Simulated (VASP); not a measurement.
## TaN: one change and its effect

System: TaN (4 atoms in the cell).
Method of the first run: Kohn-Sham DFT of a periodic cell, PBEsol, DFT+U, VASP PAW PBE potentials, recommended, spin-polarised (VASP 6.6.1).

The structure derives from an entry of the Crystallography Open Database. 

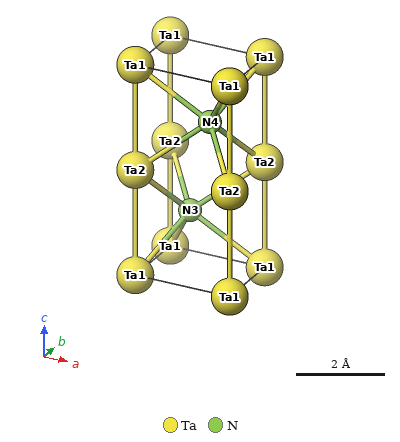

The input geometry (ball-and-stick view of the cell of the calculation, seen slightly off an axis; atoms are numbered from 1 in the order of the input). Near neighbours in the crystal (not all of them lie inside the picture): Ta has 6 N at 2.15 Å and 2 Ta at 2.46 Å; N has 6 Ta at 2.15 Å.

## INCAR, the first run
```
PREC = Accurate ; ENCUT = 520
EDIFF = 1E-7 ; ISMEAR = 0
SIGMA = 0.05 ; LREAL = False
LASPH = True ; NELM = 100
ALGO = Normal ; ISIF = 2
LWAVE = False ; LCHARG = False
ISPIN = 2 ; MAGMOM = 0.5 0.5 0 0
LORBIT = 11 ; LMAXMIX = 4
LDAU = True ; LDAUTYPE = 2
LDAUL = 2 -1 ; LDAUU = 2 0
LDAUJ = 0 0 ; LDAUPRINT = 1
GGA = PS ; NBANDS = 28
```

## KPOINTS, the first run
```
Automatic mesh
0
Gamma
  8 8 5
```

## POSCAR, the first run
```
TaN
1.0
    3.0480018400      0.0000000000      0.0000000000
   -1.5240009200      2.6396470300      0.0000000000
    0.0000000000      0.0000000000      4.9179997800
Ta N
2 2
Direct
    0.0000000000      0.0000000000      0.0000000000
    0.0000000000      0.0000000000      0.5000000000
    0.3333333333      0.6666666667      0.2500000000
    0.6666666667      0.3333333333      0.7500000000
```

Launched with:
```bash
cat potpaw_PBE.64/Ta_pv/POTCAR potpaw_PBE.64/N/POTCAR > POTCAR
mpirun -np 1 vasp_std > vasp.out
```

Hardware: 1 thread of Intel Xeon (Emerald Rapids), 192 GiB of memory available, shared host.

## OSZICAR and lines of OUTCAR (the first run)
```
N       E                     dE             d eps       ncg     rms          rms(c)
DAV:   1     0.282073322806E+03    0.28207E+03   -0.16531E+04  3360   0.120E+03
DAV:   2    -0.308425671037E+02   -0.31292E+03   -0.29648E+03  3896   0.379E+02
DAV:   3    -0.455092636716E+02   -0.14667E+02   -0.14396E+02  3944   0.795E+01
DAV:   4    -0.456362575171E+02   -0.12699E+00   -0.12679E+00  3848   0.773E+00
DAV:   5    -0.456370803630E+02   -0.82285E-03   -0.82277E-03  3872   0.579E-01    0.413E+01
DAV:   6    -0.405666525037E+02    0.50704E+01   -0.94433E+00  3804   0.258E+01    0.181E+01
DAV:   7    -0.404427063861E+02    0.12395E+00   -0.89314E-01  3828   0.694E+00    0.111E+01
DAV:   8    -0.403986899686E+02    0.44016E-01   -0.15497E-01  3768   0.254E+00    0.215E+00
DAV:   9    -0.403891859310E+02    0.95040E-02   -0.93523E-03  3836   0.632E-01    0.608E-01
DAV:  10    -0.403882363870E+02    0.94954E-03   -0.24222E-03  3960   0.319E-01    0.355E-01
DAV:  11    -0.403882297279E+02    0.66591E-05   -0.34304E-04  4100   0.158E-01    0.436E-02
DAV:  12    -0.403882332243E+02   -0.34964E-05   -0.47330E-05  3748   0.563E-02    0.223E-02
DAV:  13    -0.403882259731E+02    0.72513E-05   -0.34781E-06  4136   0.175E-02    0.141E-02
DAV:  14    -0.403882244404E+02    0.15327E-05   -0.12313E-06  3940   0.904E-03    0.618E-03
DAV:  15    -0.403882257262E+02   -0.12858E-05   -0.67815E-07  3816   0.603E-03    0.429E-03
DAV:  16    -0.403882267968E+02   -0.10706E-05   -0.39817E-07  3268   0.420E-03    0.364E-03
DAV:  17    -0.403882289098E+02   -0.21131E-05   -0.16172E-06  3692   0.910E-03    0.297E-03
DAV:  18    -0.403882316965E+02   -0.27867E-05   -0.51261E-06  3700   0.157E-02    0.200E-03
DAV:  19    -0.403882336480E+02   -0.19515E-05   -0.75061E-06  3748   0.189E-02    0.126E-03
DAV:  20    -0.403882341330E+02   -0.48495E-06   -0.19625E-06  3832   0.958E-03    0.121E-03
DAV:  21    -0.403882342519E+02   -0.11894E-06   -0.26828E-07  3396   0.365E-03    0.607E-04
DAV:  22    -0.403882343433E+02   -0.91455E-07   -0.66557E-07  3736   0.579E-03
   1 F= -.40388234E+02 E0= -.40385731E+02  d E =-.500645E-02  mag=    -0.0007
[... from OUTCAR:]
  free energy    TOTEN  =       -40.38823434 eV
  energy without entropy =      -40.38322789  energy(sigma->0) =      -40.38573112
 E-fermi :  10.0039     XC(G=0): -13.9088     alpha+bet :-16.4990
  free  energy   TOTEN  =       -40.3882343433 eV
  energy  without entropy=      -40.3832278896  energy(sigma->0) =      -40.38573112
```

The input of the second run differs as follows (lines with − go, lines with + come):
```diff
-ISPIN = 2 ; MAGMOM = 0.5 0.5 0 0
+ISPIN = 2 ; MAGMOM = 0.5 -0.5 0 0
```

Predict how the results change.

The energy is the same within 0.01 meV per atom. The SCF takes 16 iterations against 22.

## OSZICAR and lines of OUTCAR (the second run)
```
N       E                     dE             d eps       ncg     rms          rms(c)
DAV:   1     0.282079800409E+03    0.28208E+03   -0.16733E+04  3360   0.122E+03
DAV:   2    -0.308448006537E+02   -0.31292E+03   -0.29650E+03  3900   0.379E+02
DAV:   3    -0.455098296388E+02   -0.14665E+02   -0.14399E+02  3920   0.795E+01
DAV:   4    -0.456375164661E+02   -0.12769E+00   -0.12743E+00  3852   0.772E+00
DAV:   5    -0.456383368682E+02   -0.82040E-03   -0.82033E-03  3876   0.579E-01    0.413E+01
DAV:   6    -0.405663210306E+02    0.50720E+01   -0.94393E+00  3776   0.260E+01    0.180E+01
DAV:   7    -0.404433137120E+02    0.12301E+00   -0.90306E-01  3824   0.698E+00    0.111E+01
DAV:   8    -0.403991448096E+02    0.44169E-01   -0.15482E-01  3788   0.256E+00    0.221E+00
DAV:   9    -0.403891958013E+02    0.99490E-02   -0.86909E-03  3852   0.622E-01    0.634E-01
DAV:  10    -0.403882557372E+02    0.94006E-03   -0.28139E-03  4016   0.375E-01    0.357E-01
DAV:  11    -0.403882462504E+02    0.94868E-05   -0.40937E-04  4072   0.197E-01    0.613E-02
DAV:  12    -0.403882423026E+02    0.39478E-05   -0.46435E-05  3812   0.752E-02    0.211E-02
DAV:  13    -0.403882365134E+02    0.57892E-05   -0.22809E-06  4204   0.164E-02    0.123E-02
DAV:  14    -0.403882347836E+02    0.17297E-05   -0.85953E-07  4164   0.735E-03    0.415E-03
DAV:  15    -0.403882344338E+02    0.34983E-06   -0.81308E-08  2296   0.276E-03    0.849E-04
DAV:  16    -0.403882343889E+02    0.44914E-07   -0.76976E-09  2172   0.808E-04
   1 F= -.40388234E+02 E0= -.40385731E+02  d E =-.500666E-02  mag=    -0.0000
[... from OUTCAR:]
  free energy    TOTEN  =       -40.38823439 eV
  energy without entropy =      -40.38322773  energy(sigma->0) =      -40.38573106
 E-fermi :  10.0039     XC(G=0): -13.9088     alpha+bet :-16.4990
  free  energy   TOTEN  =       -40.3882343889 eV
  energy  without entropy=      -40.3832277315  energy(sigma->0) =      -40.38573106
```

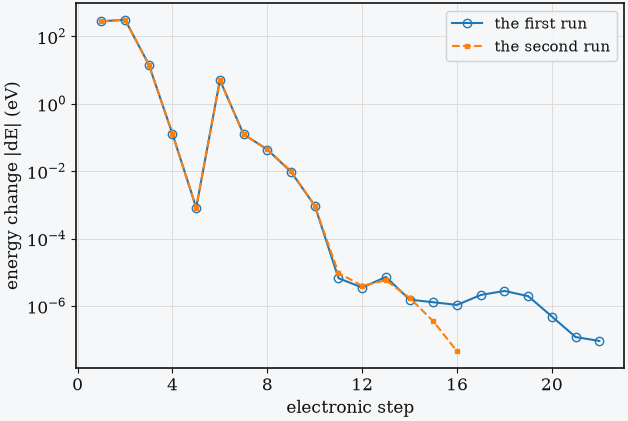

Convergence of the two runs: energy change |dE| against the electronic step. The first run takes 22 steps in all, and the second run takes 16.

## The two runs side by side

| quantity | the first run | the second run |
| --- | --- | --- |
| outcome | converged | converged |
| free energy per atom (eV) | −10.0971 | −10.0971 |
| energy per atom, smearing taken to zero (eV) | −10.0964 | −10.0964 |
| gap on the mesh (eV) | 0.00 | 0.00 |
| net moment of the cell (μB) | 0.00 | 0.00 |
| pressure (GPa) | 57.21 | 57.21 |
| largest force (eV/Å) | 0.000 | 0.000 |
| SCF iterations | 22 | 16 |
| irreducible k-points | 30 | 30 |
| plane waves at Γ | 1092 | 1092 |

For both runs: Spin–orbit coupling is left out, which matters for Ta.

Timing: of two timed runs behind this (PBEsol+U single point; inputs of 4 atoms), the shorter needed 33 s of wall time and the longer 43 s, on one MPI rank of Intel Xeon Platinum 8559C (Emerald Rapids). The machines were shared with other jobs, which can slow a run.
